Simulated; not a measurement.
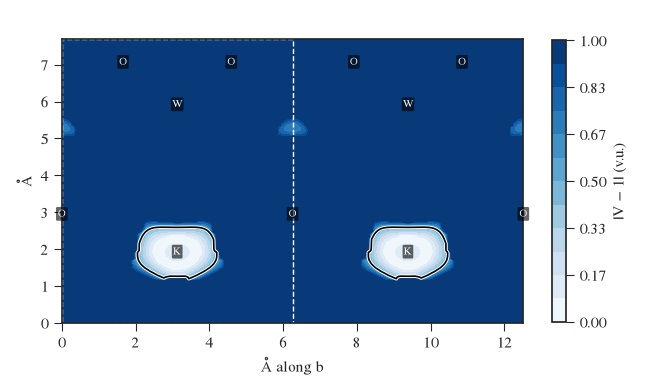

Bond-valence mismatch |V − 1| for K+ in K2WO4 in space group C2/m on the section x = 0.344 (parallel to b and c; the dashed line is one cell); the black line is the 0.5 v.u. contour, and values above the scale's top are cut off.

At each point the valence sum V of a K+ ion is computed from the anions within 5 Å (s = exp((R0 − d)/b), R0 fitted to published crystal structures with b = 0.37 Å; R0: K+–O 2.088 Å). Points too close to the other cations are excluded (2.8 Å from W). The other K+ ions are ignored. This is an empirical screen for pathways, not an energy calculation.

Source of the atomic positions: the end point of a relaxation with DFT, PAW plane waves, pbe.

```
CELL_PARAMETERS angstrom
12.54834 0.00000 0.00000
0.00000 6.25536 0.00000
-3.38985 0.00000 6.89316
ATOMIC_POSITIONS crystal
O 0.33416 0.00000 0.38458
O 0.16584 0.50000 0.61542
W 0.17727 0.00000 0.22891
W 0.32273 0.50000 0.77109
O 0.09135 0.00000 0.36403
O 0.40865 0.50000 0.63597
O 0.14339 0.23444 0.07936
O 0.35661 0.73444 0.92064
O 0.35661 0.26556 0.92064
O 0.14339 0.76556 0.07936
K 0.34439 0.50000 0.25116
K 0.15561 0.00000 0.74884
K 0.00889 0.50000 0.23336
K 0.49111 0.00000 0.76664
O 0.83416 0.50000 0.38458
O 0.66584 0.00000 0.61542
W 0.67727 0.50000 0.22891
W 0.82273 0.00000 0.77109
O 0.59135 0.50000 0.36403
O 0.90865 0.00000 0.63597
O 0.64339 0.73444 0.07936
O 0.85661 0.23444 0.92064
O 0.85661 0.76556 0.92064
O 0.64339 0.26556 0.07936
K 0.84439 0.00000 0.25116
K 0.65561 0.50000 0.74884
K 0.50889 0.00000 0.23336
K 0.99111 0.50000 0.76664
```

In the whole crystal, how are the regions below 0.5 v.u. connected (counting the regions that come within 0.6 Å of a K site)?

Answer. The regions form one-dimensional channels along [010].

At which mismatch do paths open?

Answer. From a mismatch of about 0.45 v.u. the regions form one-dimensional channels along [010]. From a mismatch of about 0.70 v.u. the regions form a two-dimensional network in layers parallel to (001). No third dimension opens below 0.7 v.u. These are grid estimates, good to about 0.1 v.u.

What is the valence sum at the K sites themselves?

Answer. Between 0.82 and 0.86 v.u., against the formal 1.

The run behind this (14 atoms in its input) took 1.8 min of wall time on 2 threads (processor not recorded). Launch command: `dft run input.yaml --threads 2 --pin off --max-ram 3584MiB --backend cpu --events-out ev --progress --plain --runs-dir out`. The program was a development build.
